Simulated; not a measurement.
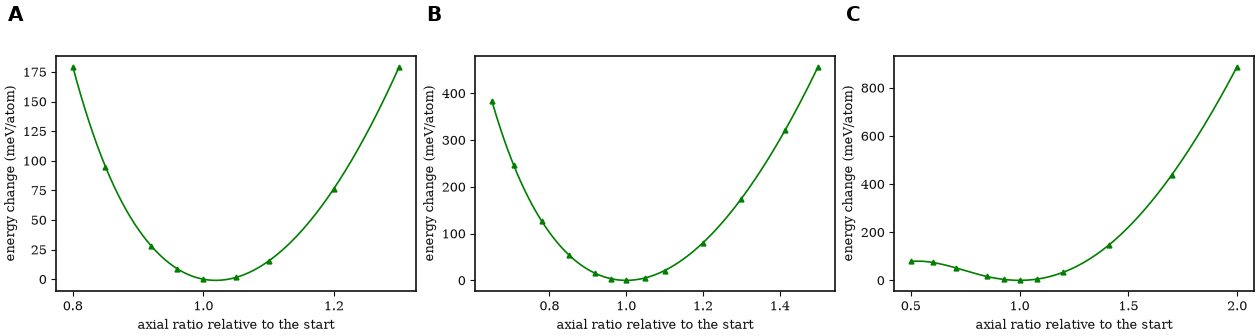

Each panel shows the energy change against relative axial ratio for one of these solids: CsO, Immm (No. 71), 26.1 Å³/atom, path axial; KBr, Fm-3m (No. 225), 35.7 Å³/atom, path trigonal; Li₂S, Fm-3m (No. 225), 15.5 Å³/atom, path tetragonal.

Computed with an electronic-structure code: deformation of a crystal at fixed volume, lengths along the axis scaled against those across it, fractional coordinates fixed, by plane-wave density functional theory with PAW datasets, free energies less that of the undisturbed cell, pressure positive in compression; scalar-relativistic. Level: r2SCAN, no spin polarisation.

> Which panel belongs to which solid?

A is CsO (energy change from 0 meV/atom to 180 meV/atom); B is Li₂S (energy change from 0 meV/atom to 457 meV/atom); C is KBr (energy change from 0 meV/atom to 889 meV/atom).

For CsO, limits of the calculation: reference crystal is not relaxed; shape and atomic fractions are frozen while scaling, which makes layered, chain and framework solids too stiff.

For KBr, limits of the calculation: gap closes along the scan on a mesh chosen for the insulator; reference crystal is not relaxed.

For Li₂S, limits of the calculation: reference crystal is not relaxed.

Time and hardware: 33 of the runs behind this (r2SCAN single point; inputs of 2 to 4 atoms) took 2.2 to 41 s of wall time each (median 14 s), on one thread of various Arm Neoverse processors. Launch command of the longest: `dft run input.yaml --threads 1 --pin off --max-ram 2560MiB --backend cpu --events-out ev --progress --plain --runs-dir out`. The hosts were shared, and the program was a development build.
